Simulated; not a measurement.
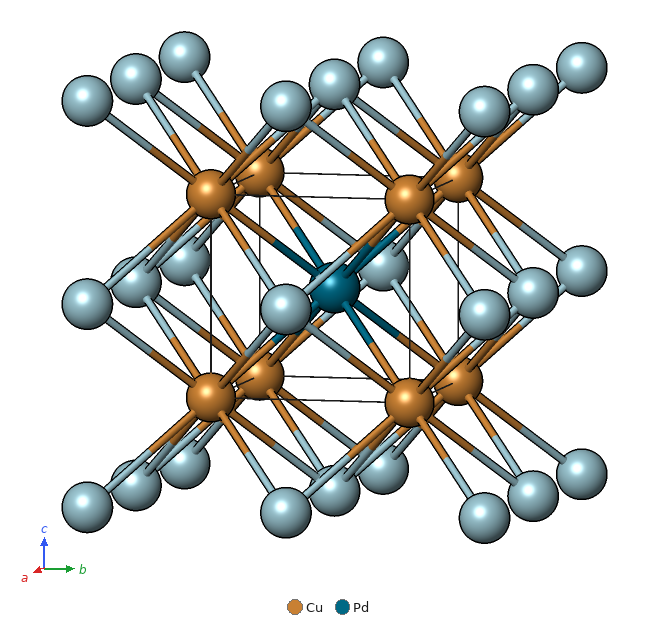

A ball-and-stick rendering, viewed slightly off an axis. Atoms at the boundary of the conventional unit cell (the box) are drawn once for each face, edge or corner they touch. The first bonded neighbours in the surrounding cells are also shown, in fainter colours.

CuPd, caesium chloride (CsCl, B2) type, space group Pm-3m (No. 221), a = 3.015 Å, b = 3.015 Å, c = 3.015 Å, α = 90.00°, β = 90.00°, γ = 90.00°. The initial geometry was a structure as deposited in the Crystallography Open Database. Earlier steps of the study may have refined or changed the cell and positions. It was the input of a calculation with the program.

This one geometry was computed with an electronic-structure code (DFT, plane waves, PAW) at four levels of theory: r2SCAN, PBE, PBE with spin-orbit coupling and PBEsol.

**Which level gives the highest pressure at this volume, and what does that say about its equilibrium volume?**

Highest: PBE (0.0 GPa) and PBE with spin-orbit coupling (0.0 GPa), which points to the largest equilibrium volume. Lowest, with the smallest volume: PBEsol (-8.6 GPa). Levels within 0.5 GPa of each other can't be told apart.

**How does the band gap change with the level of theory?**

All levels give a metal.

**Collect the results in a table.**

| level | cutoff (eV) | k-mesh of the run's cell | gap (eV) | pressure (GPa) |
| --- | --- | --- | --- | --- |
| r2SCAN | 500 | 14×14×14 | metal | -5.5 |
| PBE | 420 | 14×14×14 | metal | 0.0 |
| PBE with spin-orbit coupling | 420 | 14×14×14 | metal | 0.0 |
| PBEsol | 420 | 14×14×14 | metal | -8.6 |

Gaps are taken on the k-mesh or band path of each run.

Wall time of the runs with 2 atoms in the input: PBE single point, 25 s; PBEsol single point, 25 s; r2SCAN single point, 38 s; PBE single point with spin-orbit coupling, 63 s. They ran on one thread (processor not recorded). Launch command: `dft run input.yaml --threads 1 --pin off --max-ram 2560MiB --backend cpu --events-out ev --progress --plain --runs-dir out`. Each time covers all that its run computed. The program was a development build.
